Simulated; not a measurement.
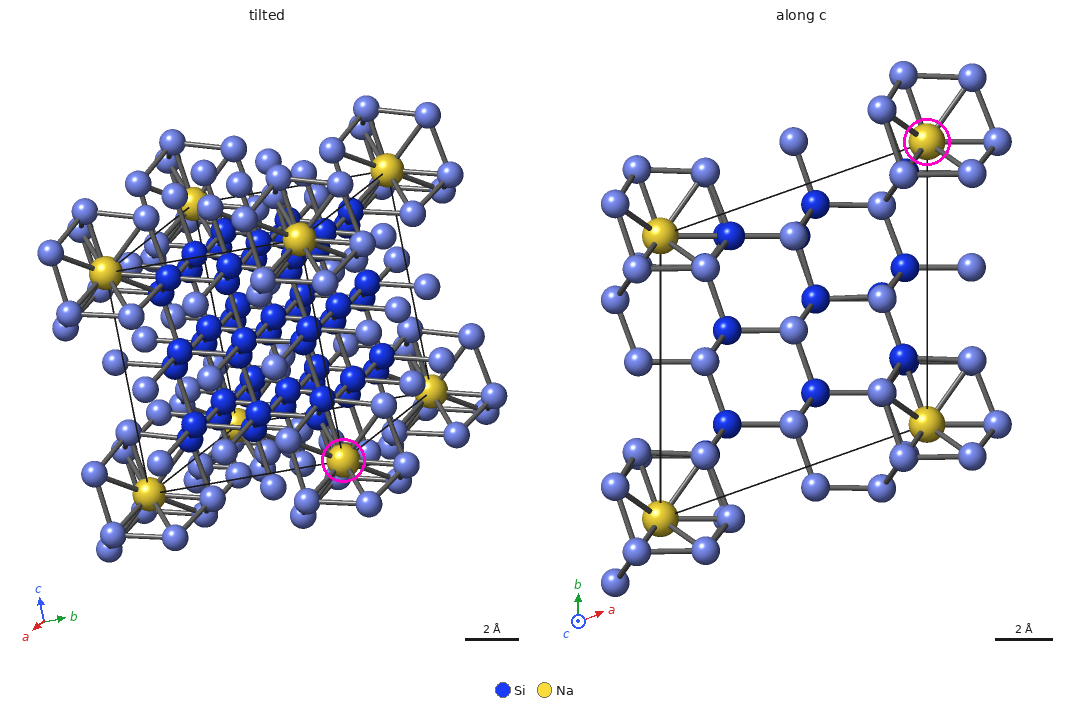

This ball-and-stick model is shown slightly off an axis and along the c axis. The box is the simulation cell; atoms on or close to its faces, edges and corners are drawn wherever they repeat. Bonds that leave the box are completed with the atoms at their other ends, in fainter colours.

The box has a = 11.60 Å, b = 11.60 Å, c = 11.60 Å, α = 60.00°, β = 60.00°, γ = 60.00°.

Bonding distances used: Na–Si up to 3.51 Å, Si–Si up to 2.58 Å (cut-off distances).

The composition is NaSi54.

### State the lattice type.

Face-centred cubic.

### Which atom does the ring mark, and what are its neighbours?

It is the only sodium atom in the cell, bonded to ten Si at about 2.5 to 2.8 Å.

### In how many dimensions do the bonds extend?

The bonds build a three-dimensional framework.

### Coordination numbers?

The bond counts per atom are Si 4 to 5 (mean 4.2).

The model was built from a structure listed in the Materials Project, repeated into a supercell with a point defect put in. Later steps of the study changed the cell or its atoms. The atoms were relaxed in a fixed cell with the program, DFT PBE, scalar-relativistic, plane waves, PAW.

The PBE relaxation behind this (55 atoms in its input) took 30 s (wall time) on 8 threads of AMD EPYC 9R45 (Zen 5), with a peak memory of 7.5 GiB. Command: `dft run input.yaml --threads 8 --pin off --max-ram 20480MiB --backend cpu --events-out ev --progress --plain --runs-dir out`. The host was shared, and the program was a development build.
